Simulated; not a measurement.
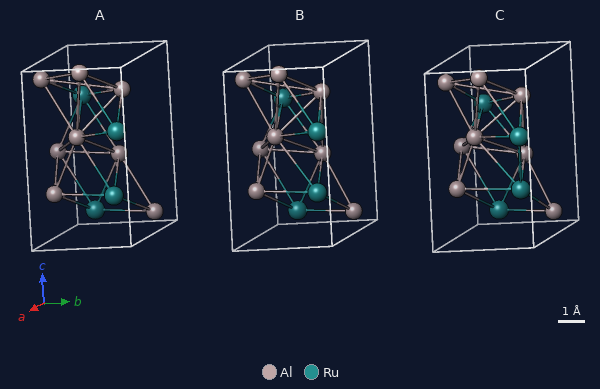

3 geometries from one relaxation of crystalline Al$_{2}$Ru (built on the database structure type), in shuffled order. A ball-and-stick model of the cell of the calculation, reduced to other axes, seen slightly off an axis. Lengths and directions refer to the drawn axes.

Case: shaken.

Method: DFT, PBEsol, plane waves, PAW. (plane-wave cutoff 420 eV; k-point mesh 6 × 6 × 2; occupations fermi dirac; smearing width 0.05 eV; no spin polarisation; cell and atoms relaxed; force threshold 0.01 eV/Å; at most 120 steps)

Order the frames from highest to lowest energy.

Answer. C, B, A. They are steps 0, 1, 5, at +450 meV per atom, +92.2 meV per atom relative to the last. The energy falls by 450 meV per atom in 4 accepted moves (5 points after the start). The largest force component goes from 5.3 to 0.0017 eV/Å. Pressure: 12.49 GPa at the start and 0.00 GPa at the end. At 1 point the geometry stayed and the basis and grid were re-selected for the new cell (energy shift of less than 0.05 meV per atom at most each time). The atom that moves furthest relative to the cell is a Ru atom (0.34 Å along [3 −2 −2]). By element the largest moves are Ru 0.34 Å, Al 0.32 Å. The drawn cell changes at constant volume: a 4.596 → 4.629 Å (+0.7 %), b 5.044 → 4.976 Å (−1.4 %), c 7.514 → 7.565 Å (+0.7 %), α 77.3° → 77.4°, β 83.3° → 82.0°, γ 75.8° → 76.1°. Some distances before and after: Al–Ru 3.151 → 2.566 Å, Al–Ru 2.052 → 2.566 Å, Ru–Ru 2.689 → 3.188 Å, Al–Al 2.949 → 2.594 Å. New near contacts form: Al–Ru (3.15 → 2.57 Å). The space group (tolerance 0.01 Å) goes from P1 (No. 1) to Fddd (No. 70).

Run time: the PBEsol relaxation behind this (12 atoms in its input) took 15 s on one NVIDIA H100 GPU, with 2 threads of AMD EPYC 7R13 (Zen 3). The host was shared, and the program was a development build.
